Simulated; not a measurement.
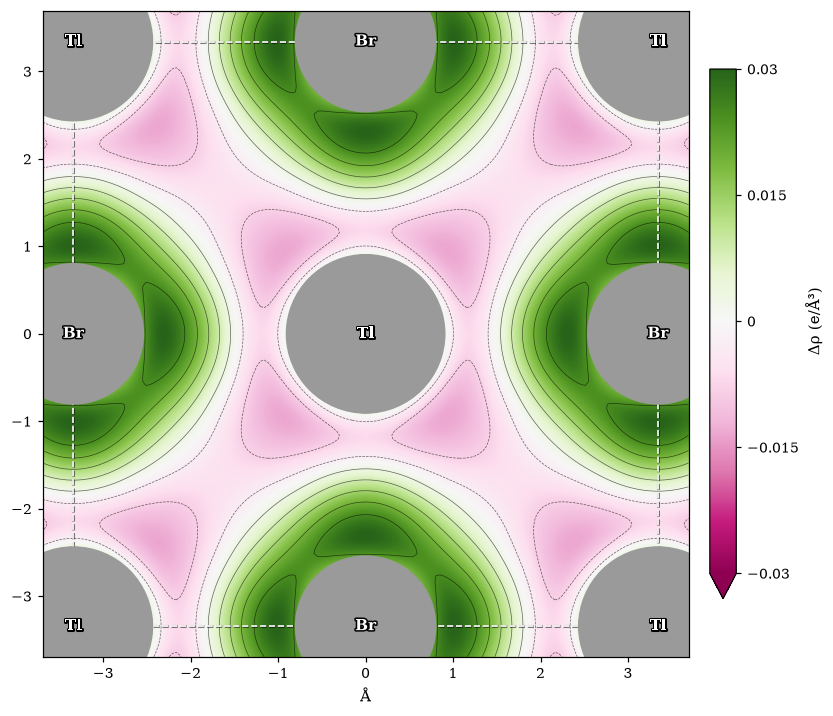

Figure 1: TlBr. Deformation density (self-consistent density less superposed neutral spherical atoms): a map on the (010) plane of the conventional cell, with grey discs over the atomic cores. Cores are masked to 0.9 Å (Tl) and 0.8 Å (Br).

Space group Fm-3m. The cell comes from a database of computed structures, not from a measurement.

The calculation used DFT PBE, scalar-relativistic, plane waves, PAW.

Core electrons are frozen (PAW), so the fields are smoothed inside the atomic spheres.

The calculation's input:

```
crystal:
  lattice:
    - [0.0, 3.3420417635, 3.3420417635]
    - [3.3420417635, 0.0, 3.3420417635]
    - [3.3420417635, 3.3420417635, 0.0]
  atoms:
    - { symbol: Tl, position: [0.0, 0.0, 0.0] }
    - { symbol: Br, position: [0.5, 0.5, 0.5] }
basis:
  ecutwfc: 420
  fft_grid_basis: typed
kpoints:
  mp_grid: { grid: [8, 8, 8] }
hamiltonian:
  xc: pbe
  pseudopotentials: { kind: paw }
scf:
  occupations: { method: gaussian, width: 0.05 }
output:
  forces: true
  stress: true
  eigenvalues: true
  bader: true
  write_density: true
  volumetric_format: npy
  elf: true
```

Command:

```sh
dft run input.yaml --threads 1 --pin off --max-ram 3072MiB --backend cpu --events-out ev --progress --plain --runs-dir out
```

The picture shows the conventional cell (a = 6.68 Å, b = 6.68 Å, c = 6.68 Å, α = 90.00°, β = 90.00°, γ = 90.00°).

**Where does charge go when the atoms form this crystal?**

Over the whole cell, outside the masked cores, the largest gain, 0.03 e/Å³, lies 1.0 Å from a bromine nucleus, and the largest loss, 0.015 e/Å³, lies 1.3 Å from a thallium nucleus.
- The rearranged charge, half the integral of |Δρ|, is about 0.16 e an atom.
- Bader charges: Tl +0.65 and Br −0.65 e.

**Does the calculation give a gap?**

It is gapped, with a Kohn–Sham gap of 2.2 eV on the k-point mesh.

Cost: the run behind this (2 atoms in its input) took 9.3 s of wall time on one thread of Arm Neoverse V1, with a peak memory of 0.32 GiB. The host was shared, so the time is rough. The program was a development build.
